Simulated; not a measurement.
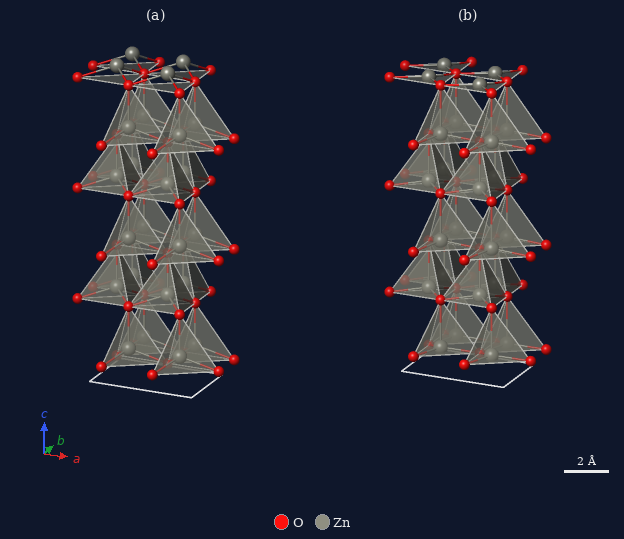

The structure of a slab of composition ZnO (cut from the P6_3mc phase) before (left) and after (right) a relaxation, at one scale.

A polyhedral model of the 2 × 2 repeat of the cell, outlined in the plane, without the vacuum, seen slightly off an axis.

Case: (0 0 1) slab, atoms relaxed. The slab is the (0 0 1) face of ZnO.

All numbers below come from an electronic-structure code, DFT PBEsol, scalar-relativistic, plane waves, PAW.

Input file:
```yaml
crystal:
  lattice:
    - [3.2300563402, 0.0, 0.0]
    - [-1.6150281701, 2.7973108462, 0.0]
    - [0.0, 0.0, 28.6666317632]
  atoms:
    - { symbol: O, position: [0.3333333333, 0.6666666667, 0.2616282255] }
    - { symbol: Zn, position: [0.6666666667, 0.3333333333, 0.2836475183] }
    - { symbol: O, position: [0.6666666667, 0.3333333333, 0.3525730768] }
    - { symbol: Zn, position: [0.3333333333, 0.6666666667, 0.3745923695] }
    - { symbol: O, position: [0.3333333333, 0.6666666667, 0.443517928] }
    - { symbol: Zn, position: [0.6666666667, 0.3333333333, 0.4655372208] }
    - { symbol: O, position: [0.6666666667, 0.3333333333, 0.5344627792] }
    - { symbol: Zn, position: [0.3333333333, 0.6666666667, 0.556482072] }
    - { symbol: O, position: [0.3333333333, 0.6666666667, 0.6254076305] }
    - { symbol: Zn, position: [0.6666666667, 0.3333333333, 0.6474269232] }
    - { symbol: O, position: [0.6666666667, 0.3333333333, 0.7163524817] }
    - { symbol: Zn, position: [0.3333333333, 0.6666666667, 0.7383717745] }
basis:
  ecutwfc: 420
kpoints:
  mp_grid: { grid: [9, 9, 1] }
hamiltonian:
  xc: pbesol
scf:
  occupations: { method: gaussian, width: 0.05 }
output:
  forces: true
  eigenvalues: true
  write_density: true
  write_potential: true
  elf: true
  volumetric_format: npy
relax:
  adjacent_minimum: "off"
  f_tol: 0.02
  max_steps: 60
efield:
  axis: 3
  dipole_correction: true
  ramp_width: 0.04
```

Launched with:
```bash
dft run input.yaml --threads 1 --pin off --max-ram 3072MiB --backend cpu --events-out ev --progress --plain --runs-dir out
```

### Summarise the run.

Over 8 accepted moves (12 points after the start) the energy falls by 0.433 eV per cell of the calculation. Largest force component: 1.4 eV/Å at the start, 0.015 eV/Å at the end. The line search rejected the trial steps at points 5, 8, 9, 11 of the run, counted from 0. The atom that moves furthest relative to the structure's centre is Zn12 (0.53 Å along the normal (−c)). Largest moves by element: Zn 0.53 Å, O 0.49 Å. The cell doesn't change. Among the contacts that change: Zn10–O11 1.976 → 2.287 Å, Zn8–O9 1.976 → 2.226 Å, Zn2–O3 1.976 → 2.219 Å, Zn6–O7 1.976 → 2.207 Å. Bond angles that change, for instance: Zn10–O11–Zn12 108.7° → 92.9°, O1–Zn2–O3 108.7° → 96.4°, O3–Zn4–O5 108.7° → 99.1°.

Timing: the PBEsol relaxation behind this (12 atoms in its input) needed 3.5 min of wall time on one thread (processor not recorded). The program was a development build.
